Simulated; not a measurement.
**C: density, localisation and related maps**

Input

```
crystal:
  lattice:
    - [2.4562483219, 0.0, 0.0]
    - [0.0, 4.2529223358, 0.0]
    - [-0.0711555332, 0.0, 7.1155533152]
  atoms:
    - { symbol: C, position: [0.5, 0.416675013, 0.7499219588] }
    - { symbol: C, position: [0.5, 0.916675013, 0.2500780412] }
    - { symbol: C, position: [0.5, 0.583324987, 0.2500780412] }
    - { symbol: C, position: [0.5, 0.083324987, 0.7499219588] }
    - { symbol: C, position: [0.0, 0.916675013, 0.7499219588] }
    - { symbol: C, position: [0.0, 0.416675013, 0.2500780412] }
    - { symbol: C, position: [0.0, 0.083324987, 0.2500780412] }
    - { symbol: C, position: [0.0, 0.583324987, 0.7499219588] }
basis:
  ecutwfc: 500
kpoints:
  mp_grid: { grid: [14, 8, 6] }
hamiltonian:
  xc: r2scan
scf:
  occupations: { method: gaussian, width: 0.1 }
output:
  forces: true
  stress: true
  eigenvalues: true
  write_density: true
  write_potential: true
  elf: true
  volumetric_format: npy
relax:
  adjacent_minimum: "off"
  f_tol: 0.008
  max_steps: 40
```

Run with:

```sh
dft run input.yaml --threads 1 --pin off --max-ram 2560MiB --backend cpu --events-out ev --progress --plain --runs-dir out
```

The fields are those of the run's last geometry, not of the input's.

Space group C2/m; a cell that goes back to a database of computed crystals (as listed there, or changed since), not necessarily the ambient phase.

Computed with DFT r2SCAN, scalar-relativistic, plane waves, PAW.

The density is the valence pseudo-density of a PAW calculation; it isn't the true density close to the nuclei.

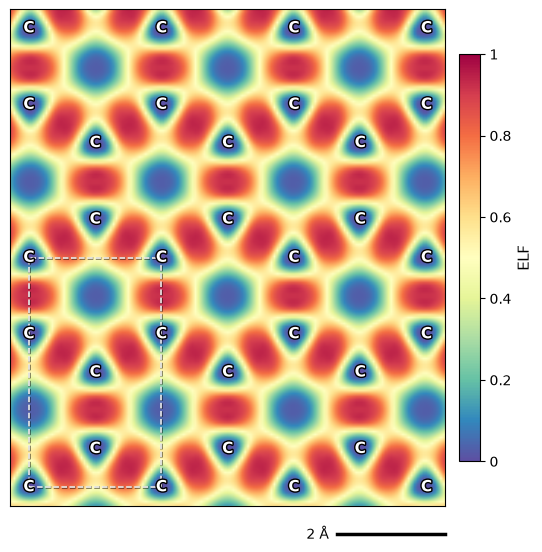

Figure 1. ELF on the (001) plane of the calculation cell.

Question: Read the bonding off the picture.

Answer:
- Atoms in the plane: C.
- C–C (1.42 Å): the ELF peaks at about 0.95 between the atoms.

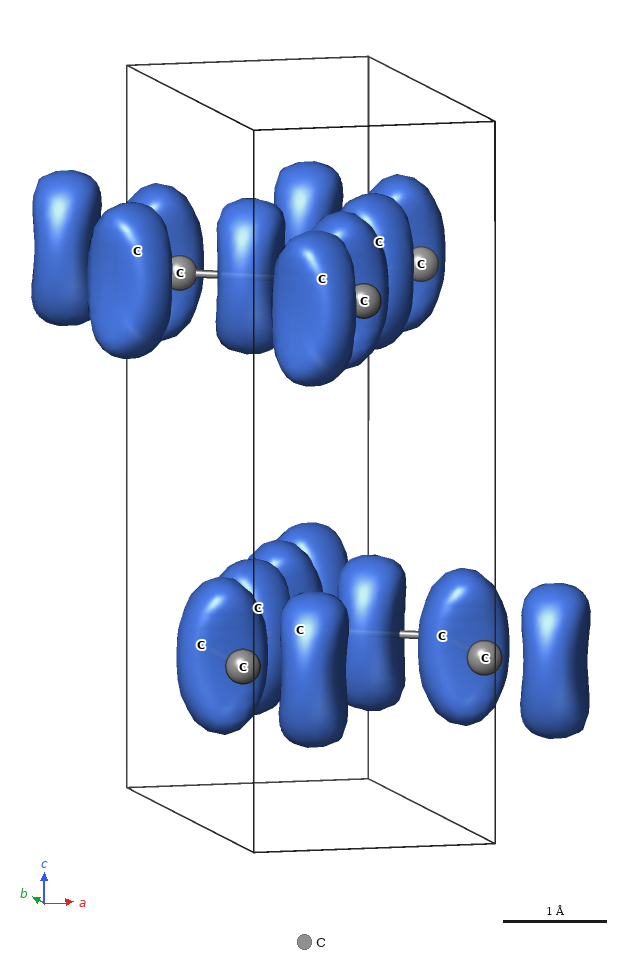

Figure 2. Isosurface of the ELF at 0.75 (blue), seen slightly off an axis. Core shells and regions of very low density are left out. Sticks mark near contacts.

Question: Where are the electrons localised?

Answer: The surface consists of twelve regions between bonded C–C atoms, counted in one cell of 8 atoms. Any copies at cell faces, edges or corners count once.

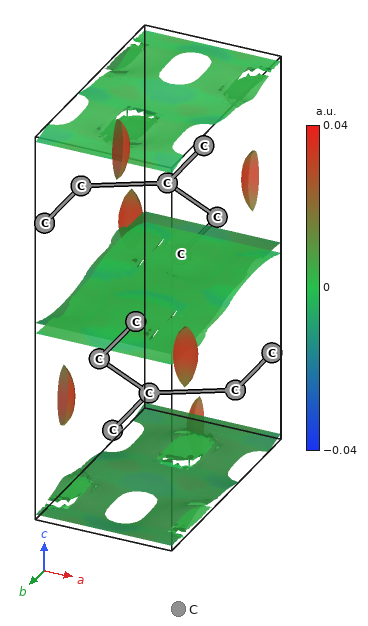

Figure 3. Non-covalent interaction (NCI) plot: the surface where the reduced density gradient is 0.5, for densities under 0.05 a.u., coloured by sign(λ₂)ρ; seen at an oblique angle.

Question: Which non-covalent interactions does the plot reveal?

Answer:
- Sheets between layers or molecules: a weak contact (green) (×2)
- Inside the ring or cage of C: steric crowding (red) (×4)

Question: Does the calculation make it a metal, or give it a gap?

Answer: It is gapless in this calculation (a metal or semimetal).

The r2SCAN relaxation behind this (8 atoms in its input) took 2.4 min on one thread of Intel Xeon Platinum 8375C (Ice Lake), with a peak memory of 0.97 GiB. The host was shared, and the program was a development build.
